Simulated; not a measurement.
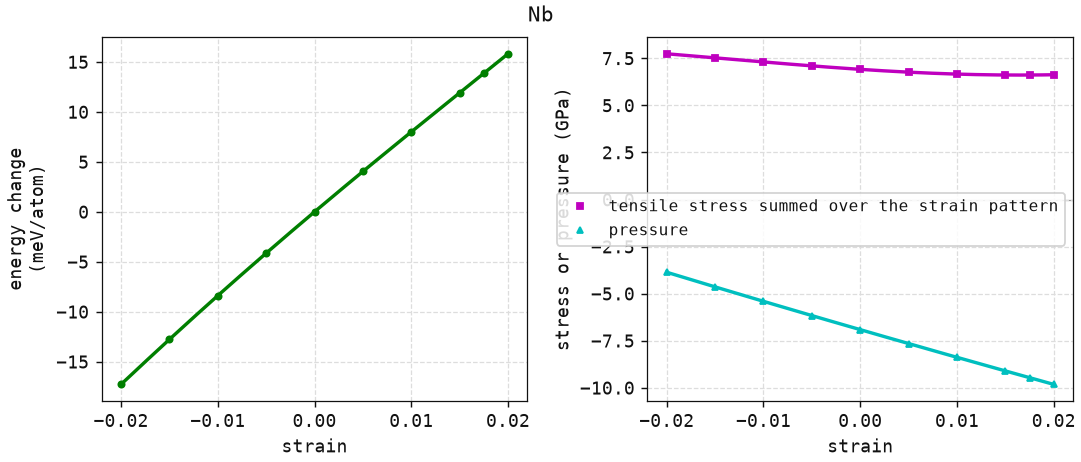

Plotted: energy change, tensile stress summed over the strain pattern and pressure against strain for Nb, space group Fm-3m (No. 225).

The given structure:
```yaml
crystal:
  lattice:
    - [0.00000, 2.11500, 2.11500]
    - [2.11500, 0.00000, 2.11500]
    - [2.11500, 2.11500, 0.00000]
  atoms:
    - { symbol: Nb, position: [0.00000, 0.00000, 0.00000] }
```

Method: homogeneous strain of a crystal along one Voigt pattern with engineering shear, fractional coordinates fixed, by plane-wave density functional theory with PAW datasets, free energies less that of the undisturbed cell, pressure positive in compression; scalar-relativistic. Level: PBEsol, no spin polarisation.

- wave cutoff: 420 eV
- k mesh: 20×20×20
- occupations: Gaussian
- smearing width: 0.15 eV
- k shift: (0, 0, 0) (mesh steps)
- start: as given
- strain pattern: (0, 0, 1, 0, 0, 0) (xx yy zz yz xz xy with engineering shear)

> Does the undistorted structure sit at the bottom of the curve?

No: the energy falls towards negative values, so the start isn't a stationary minimum along this path.

> Read off the course of the energy change.

It rises from −17.27 meV/atom at strain −0.0200 to 15.82 meV/atom at 0.0200.

Note: reference crystal is not relaxed.

Run times: 10 of the runs behind this (PBEsol single point) needed 4.8 to 11 s of wall time each (median 8 s), on one thread of Arm Neoverse V1. Launch command: `dft run input.yaml --threads 1 --pin off --max-ram 2560MiB --backend cpu --events-out ev --progress --plain --runs-dir out`. The hosts were shared, and the program was a development build.
